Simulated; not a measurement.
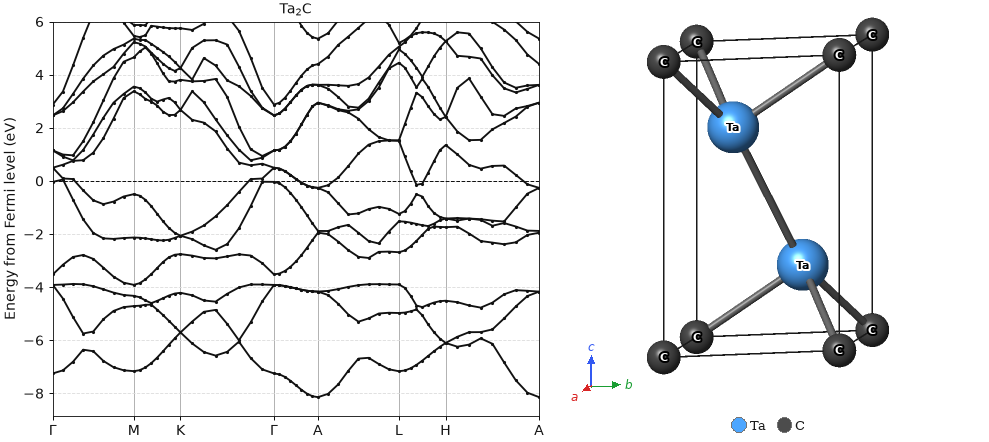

Band structure, beside the structure. Energies are counted from the Fermi level. The path runs straight from each named point to the next.

System: CdI2-type Ta2C, space group P-3m1 (No. 164), 3 atoms in the cell; a = 3.106 Å, c = 4.946 Å (hexagonal axes).

Method: r2SCAN, all-electron LAPW, no spin polarisation, no spin-orbit coupling, 10×10×6 k mesh, Fermi-Dirac smearing of 0.05 eV.

Q: Does this material conduct, going by its bands?

A: A metal: bands cross the Fermi level along this path.

Spin-orbit coupling is left out, which matters for Ta. Bands are joined in order of energy, so crossings between the computed points show as kinks or gaps.

The r2SCAN band structure behind this (3 atoms in its input) took 37 s of wall time on 2 threads of Arm Neoverse V2, with a peak memory of 0.64 GiB. The host was shared, and the program was a development build.
